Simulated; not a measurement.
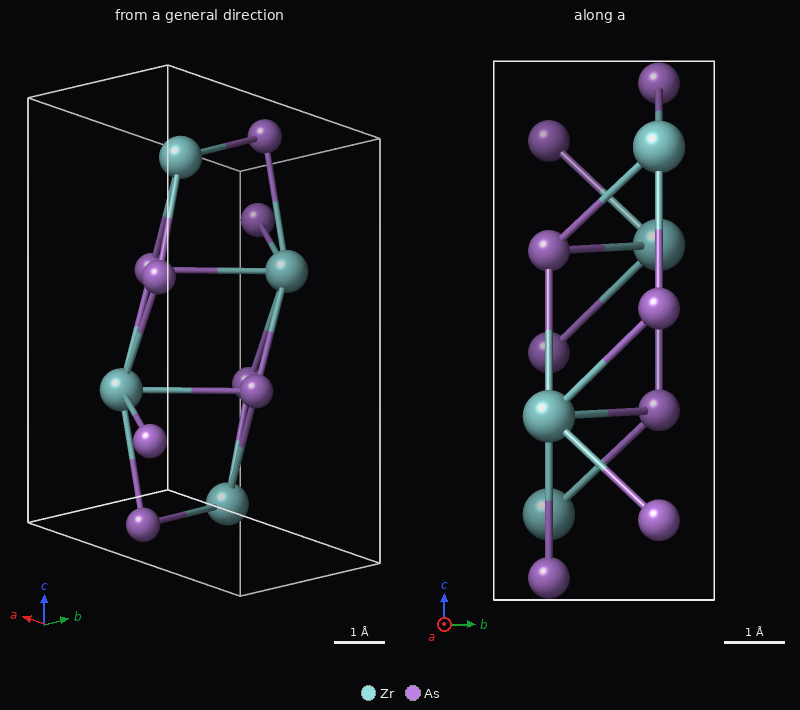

Structure drawing (ball-and-stick), viewed from a general direction and along the a axis. The conventional unit cell is outlined; an atom on or near a face, edge or corner is repeated at each equivalent position.

Pairs joined by sticks: As–As up to 2.76 Å, As–Zr up to 3.51 Å (cut-off distances).

### Work out the formula from the picture.

ZrAs2. The cell holds 4 Zr, 8 As, counting shared atoms by their share.

### What space-group symmetry does the structure have?

Pnma (No. 62), with Zr on 4c, As on 4c and As on 4c.

### What extended units do the bonds make?

The bonds build a three-dimensional framework.

The initial geometry was a structure as deposited in the Crystallography Open Database. Earlier steps of the study may have refined or changed the cell and positions. A calculation with the program used it as input.

The PBE single point behind this (12 atoms in its input) took 25 s on one thread of AMD EPYC 7R43 (Zen 3), with a peak memory of 0.75 GiB. The host was shared, and the program was a development build.
